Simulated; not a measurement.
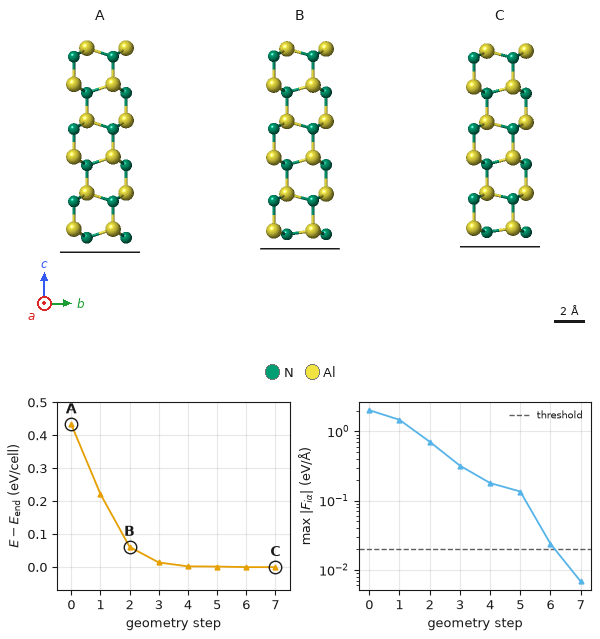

Frames of a relaxation of a slab of composition AlN (cut from the P6_3mc phase), marked on the history of the run. The picture is a ball-and-stick view of the 2 × 2 repeat of the cell, outlined in the plane, without the vacuum, seen along the a axis.

Case: (0 0 1) slab, atoms relaxed. The slab is the (0 0 1) face of AlN.

The calculation used DFT PBEsol, scalar-relativistic, plane waves, PAW.

The input:
```yaml
crystal:
  lattice:
    - [3.1136926466, 0.0, 0.0]
    - [-1.5568463233, 2.6965369316, 0.0]
    - [0.0, 0.0, 28.0466650089]
  atoms:
    - { symbol: "N", position: [0.3333333333, 0.6666666667, 0.2674114729] }
    - { symbol: Al, position: [0.6666666667, 0.3333333333, 0.2883809409] }
    - { symbol: "N", position: [0.6666666667, 0.3333333333, 0.3562529901] }
    - { symbol: Al, position: [0.3333333333, 0.6666666667, 0.3772224582] }
    - { symbol: "N", position: [0.3333333333, 0.6666666667, 0.4450945074] }
    - { symbol: Al, position: [0.6666666667, 0.3333333333, 0.4660639754] }
    - { symbol: "N", position: [0.6666666667, 0.3333333333, 0.5339360246] }
    - { symbol: Al, position: [0.3333333333, 0.6666666667, 0.5549054926] }
    - { symbol: "N", position: [0.3333333333, 0.6666666667, 0.6227775418] }
    - { symbol: Al, position: [0.6666666667, 0.3333333333, 0.6437470099] }
    - { symbol: "N", position: [0.6666666667, 0.3333333333, 0.7116190591] }
    - { symbol: Al, position: [0.3333333333, 0.6666666667, 0.7325885271] }
basis:
  ecutwfc: 420
kpoints:
  mp_grid: { grid: [9, 9, 1] }
hamiltonian:
  xc: pbesol
scf:
  occupations: { method: gaussian, width: 0.05 }
output:
  forces: true
  eigenvalues: true
relax:
  adjacent_minimum: "off"
  f_tol: 0.02
  max_steps: 60
efield:
  axis: 3
  dipole_correction: true
  ramp_width: 0.04
```

Command:
```bash
dft run input.yaml --threads 1 --pin off --max-ram 2560MiB --backend cpu --events-out ev --progress --plain --runs-dir out
```

### What happens along the run?

The atom that moves furthest relative to the structure's centre is N1 (0.38 Å along the normal (+c)). Largest moves by element: N 0.38 Å, Al 0.20 Å. The cell stays as it was. Near-neighbour distances that change, for instance: Al2–N3 1.904 → 2.011 Å, Al10–N11 1.904 → 1.999 Å, Al4–N5 1.904 → 1.987 Å, Al6–N7 1.904 → 1.981 Å. Among the angles between lasting bonds that change: N1–Al2–N3 108.1° → 98.8°, Al2–N1–Al2 110.8° → 117.7°, N1–Al2–N1 110.8° → 117.7°. The energy falls by 0.433 eV per cell of the calculation in 7 geometry steps. Largest force component: 2 eV/Å at the start, 0.0068 eV/Å at the end. The run may lie on a higher electronic state than the lowest, so the end point isn't shown to be the ground-state structure. Cost: 96 s on 1 thread of Intel(R) Xeon(R) 6975P-C (Granite Rapids) (shared host), peak memory 0.6 GiB. From step 0 to 2: N1 moves most (0.23 Å), energy −0.372 eV per cell of the calculation. From step 2 to 7: Al2 moves most (0.18 Å), energy −61.4 meV per cell of the calculation.
